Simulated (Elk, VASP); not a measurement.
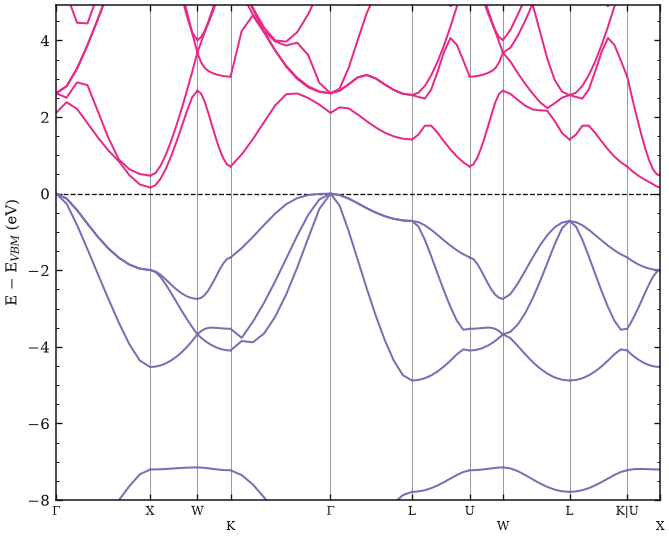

Band structure. Energies are counted from the top of the valence band.

Question: Which of these calculations gave it?
A. TlF, space group Fmmm, 2 atoms in the primitive cell (a = 4.10 Å, b = 3.99 Å, c = 3.78 Å, α = 63.59°, β = 60.80°, γ = 55.62°); PBE
B. ScF₃, space group Pm-3m, 4 atoms in the cell (cubic a = 4.012 Å); LDA
C. FeSi₂, space group P4/mmm, 3 atoms in the cell (a = 2.684 Å, c = 5.128 Å (tetragonal axes)); PBEsol
D. antifluorite-type Mg₂Si, space group Fm-3m (No. 225), 3 atoms in the primitive cell (cubic a = 6.269 Å); PBE

Answer: D. The material is gapped. The gap along this path is 0.16 eV and indirect, from the valence-band top at Γ to the conduction-band bottom at X; the smallest direct gap is 2.11 eV, at Γ. Three bands meet at the valence-band top at Γ: it is triply degenerate (spin aside). The top valence band spans 2.7 eV and the lowest conduction band 2.5 eV. A face-centred cubic lattice: the path Γ–X–W–K–Γ–L–U–W–L–K|U–X runs through the special points of its Brillouin zone.

VASP 6.6.1; PBE with D3(BJ) dispersion, VASP PAW PBE potentials, release 64 (Si, Mg), no spin polarisation, no spin-orbit coupling, 8×8×8 k mesh, 520 eV cutoff, Gaussian smearing of 0.02 eV.

LDA, GGA and most meta-GGA functionals understate gaps. The cell was built by a generator and needn't be a form met in nature.

Wall times: LDA band structure in Elk (4 atoms), 18 s on 4 threads. Between them, the runs used 1 to 4 threads of various AMD EPYC and Intel Xeon processors. Each time covers all that its run computed. The hosts were shared, so the times are rough.
